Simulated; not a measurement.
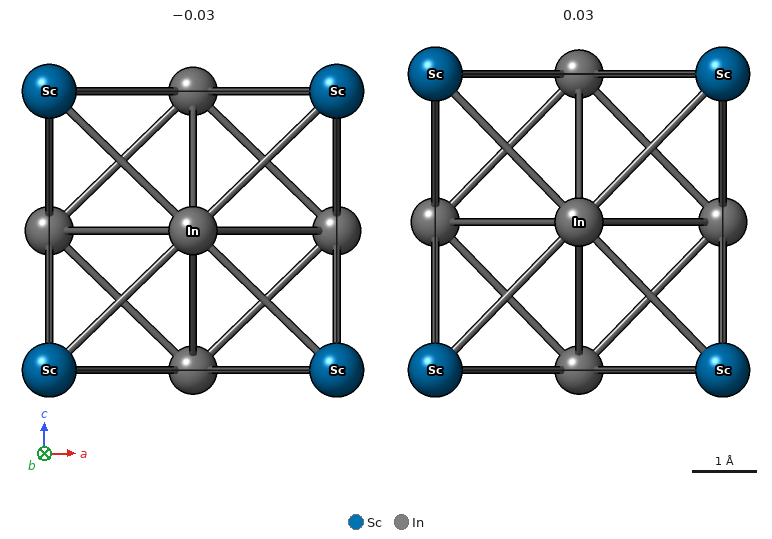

Solid ScIn3 (set up in Pm-3m), under strain along c alone (the other axes held, atoms fixed by symmetry), with energies (extrapolated to zero smearing) counted from the relaxed crystal, which is the row at zero. The picture shows the first and the last member. A ball-and-stick model of the cell of the calculation, seen along the b axis.

Computed with an electronic-structure code: DFT r2SCAN, scalar-relativistic, plane waves, PAW. (plane-wave cutoff 500 eV; k-point mesh 12 × 12 × 12; occupations gaussian; smearing width 0.1 eV; no spin polarisation)

```json
{"strain": "−0.03", "energy (meV/atom)": "7.09", "a (Å)": "4.493", "c (Å)": "4.358"}
{"strain": "−0.02", "energy (meV/atom)": "?", "a (Å)": "?", "c (Å)": "?"}
{"strain": "−0.01", "energy (meV/atom)": "0.63", "a (Å)": "4.493", "c (Å)": "4.448"}
{"strain": "0.0", "energy (meV/atom)": "0.00", "a (Å)": "4.493", "c (Å)": "4.493"}
{"strain": "0.01", "energy (meV/atom)": "1.01", "a (Å)": "4.493", "c (Å)": "4.537"}
{"strain": "0.02", "energy (meV/atom)": "3.54", "a (Å)": "4.493", "c (Å)": "4.582"}
{"strain": "0.03", "energy (meV/atom)": "7.44", "a (Å)": "4.493", "c (Å)": "4.627"}
```

> Fill in the missing row.

A parabola through three neighbouring rows (−0.03, −0.01, 0.0) gives, with Lagrange weights, (0.3333)(7.09) + (1.0000)(0.63) + (−0.3333)(0.00) = 2.99 meV/atom. The calculation gives 2.96 meV/atom (a = 4.493 Å, c = 4.403 Å). The estimate is 0.03 meV/atom too high. From the first member to the last: In–In 3.129 → 3.225 Å, In–Sc 3.129 → 3.225 Å.

The whole series:

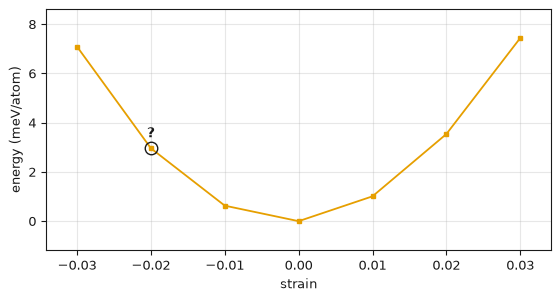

Each member starts from this one structure; whether another phase lies lower wasn't checked.

Timing: 7 of the runs behind this (r2SCAN single point; inputs of 4 atoms) took 26 to 74 s of wall time each (median 58 s), on one thread of Arm Neoverse V2. Launch command: `dft run input.yaml --threads 1 --pin off --max-ram 2560MiB --backend cpu --events-out ev --progress --plain --runs-dir out`. The hosts were shared, so the times are rough. The program was a development build.
